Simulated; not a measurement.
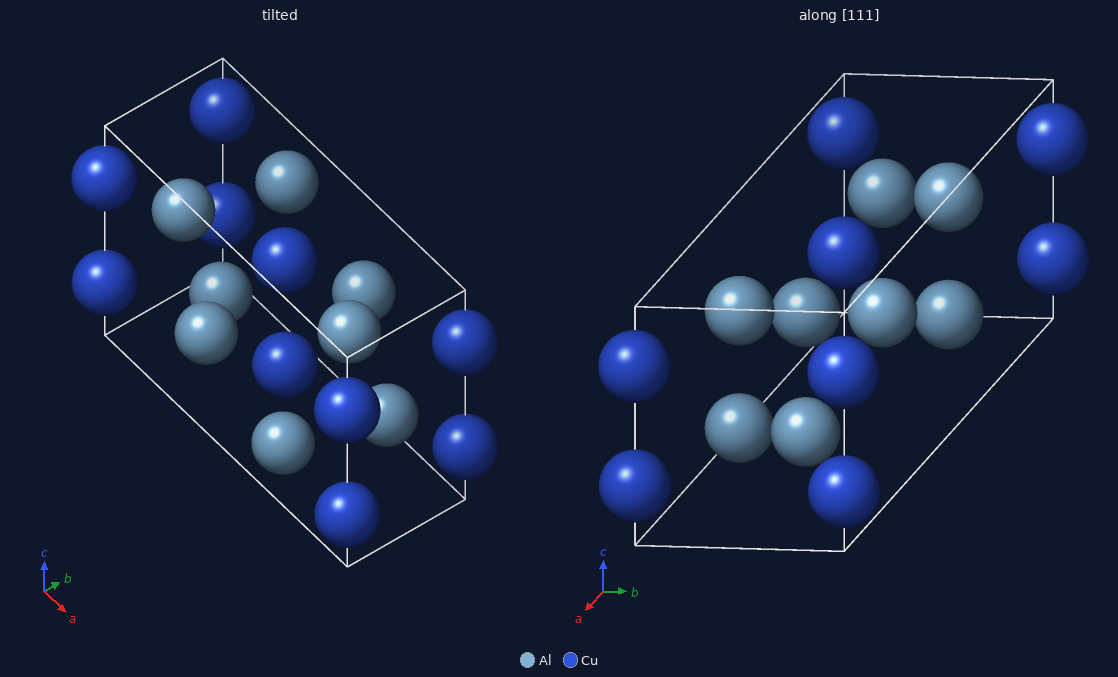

Spheres-only drawing of the structure, looking slightly off an axis and along [111]. The outline marks the conventional unit cell.

What can be read from this drawing?

- Chemical formula Al2Cu.
- The atoms follow space group C2/c (No. 15); the Bravais lattice is base-centred monoclinic.
- One cell contains 8 Al, 4 Cu, 12 atoms in all.

The model was built from a structure listed in the Materials Project. Later steps of the study changed the cell or its atoms. The atoms were relaxed in a fixed cell with DFT PBE, scalar-relativistic, plane waves, PAW.

The PBE relaxation behind this (12 atoms in its input) took 64 s of wall time on one thread of Intel Xeon 6975P-C (Granite Rapids), with a peak memory of 1 GiB. The host was shared with other jobs. The program was a development build.
